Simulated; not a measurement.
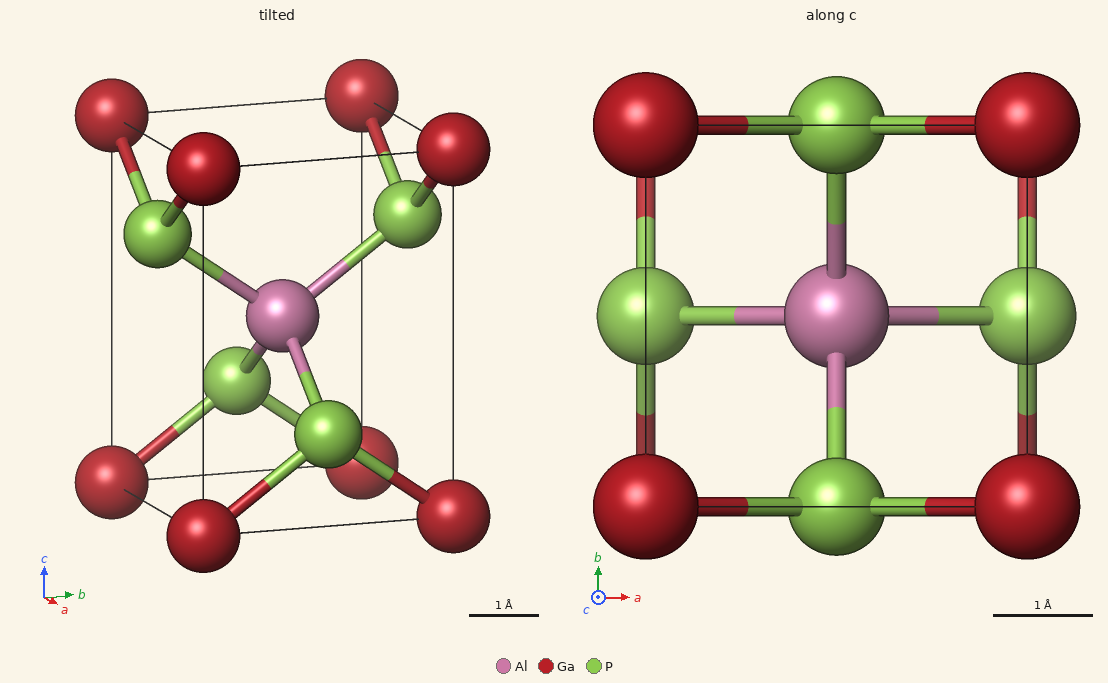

A ball-and-stick rendering, viewed slightly off an axis and along the c axis. The wireframe shows the conventional unit cell.

AlGaP2, space group P-4m2 (No. 115), a = 3.868 Å, b = 3.868 Å, c = 5.459 Å, α = 90.00°, β = 90.00°, γ = 90.00°. The initial geometry was a structure listed in the Materials Project. Earlier steps of the study may have refined or changed the cell and positions. An electronic-structure calculation with the program was run on it.

This one geometry was computed with an electronic-structure code (DFT, plane waves, PAW) at six levels of theory: PBE with spin-orbit coupling, PBE, LDA, PBE0, HSE06 and r2SCAN. It was relaxed beforehand with r2SCAN.

Which level gives the highest pressure at this volume, and what does that say about its equilibrium volume?

Highest: PBE with spin-orbit coupling (1.9 GPa) and PBE (1.9 GPa), which points to the largest equilibrium volume. Lowest, with the smallest volume: LDA (-2.4 GPa). Levels within 0.5 GPa of each other can't be told apart.

How does the band gap change with the level of theory?

LDA: a gap of 1.46 eV, indirect; PBE with spin-orbit coupling: a gap of 1.58 eV, indirect; PBE: a gap of 1.61 eV, indirect; r2SCAN: a gap of 1.89 eV, indirect; HSE06: a gap of 2.29 eV, indirect; PBE0: a gap of 2.97 eV, indirect.

Collect the results in a table.

| level | cutoff (eV) | k-mesh of the run's cell | gap (eV) | pressure (GPa) |
| --- | --- | --- | --- | --- |
| PBE with spin-orbit coupling | 420 | 6×6×6 | 1.58 | 1.9 |
| PBE | 420 | 6×6×6 | 1.61 | 1.9 |
| LDA | 420 | 6×6×6 | 1.46 | -2.4 |
| PBE0 | 420 | 4×4×4 | 2.97 | 0.2 |
| HSE06 | 420 | 4×4×4 | 2.29 | 0.4 |
| r2SCAN | 500 | 6×6×6 | 1.89 | 0.0 |

Gaps are taken on the k-mesh or band path of each run.

Run times: 6 timed runs behind this (inputs of 4 atoms) took 9.3 s to 3.4 min of wall time each (median 33 s), on 2 threads of Intel Xeon Platinum 8488C (Sapphire Rapids). Among them: LDA single point, 9.3 s; PBE band structure, 14 s; r2SCAN single point, 20 s; PBE0 single point, 3.2 min; HSE06 single point, 3.4 min. The times give a sense of scale, and aren't a controlled comparison. The hosts were shared, so the times are rough. The program was a development build.
